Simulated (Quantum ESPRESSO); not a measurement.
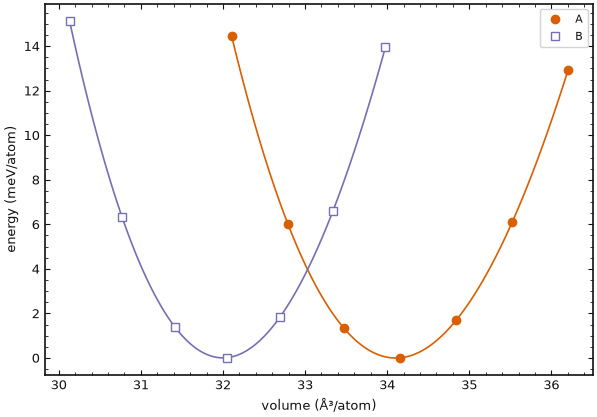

The figure compares two calculations of the energy against volume, each curve from its own zero. The first is for TePb, space group Pm-3m (No. 221).

The cell holds 2 atoms.

Computed with Quantum ESPRESSO 7.5: plane-wave DFT, no spin polarisation; energies at scaled volumes of the given cell, shape and fractions fixed, counted from the fit's minimum, third-order Birch-Murnaghan fit. Level: PBE.

k mesh 7×7×7; occupations Fermi–Dirac; smearing width 0.05 eV; potentials SSSP 1.3 efficiency PBE; wave cutoff 748.3 eV; density cutoff 5987 eV.

In the second, Pb is replaced by Sr on all its sites, which gives SrTe in the same structure. The second calculation uses k mesh 7×7×7.

### Which of A and B is the second calculation, and what did the change do?

A. The equilibrium volume rises from 32.00 to 34.10 Å³/atom (+6.6 %) and the bulk modulus falls from 40.3 to 35.6 GPa (−12 %).

For TePb, limits of the calculation: spin-orbit coupling left out, heavy elements.

V0 and the bulk modulus come from third-order Birch–Murnaghan fits.

Of two timed runs behind this (PBE equation of state; inputs of 2 atoms), the shorter needed 2.2 min of wall time and the longer 5.2 min, on one thread of Intel Xeon Platinum 8488C (Sapphire Rapids) or Intel Xeon at 2.7 GHz. Launch command: `OMP_NUM_THREADS=1 pw.x -in pw.in > pw.out`. The hosts were shared with other jobs, which can slow a run.
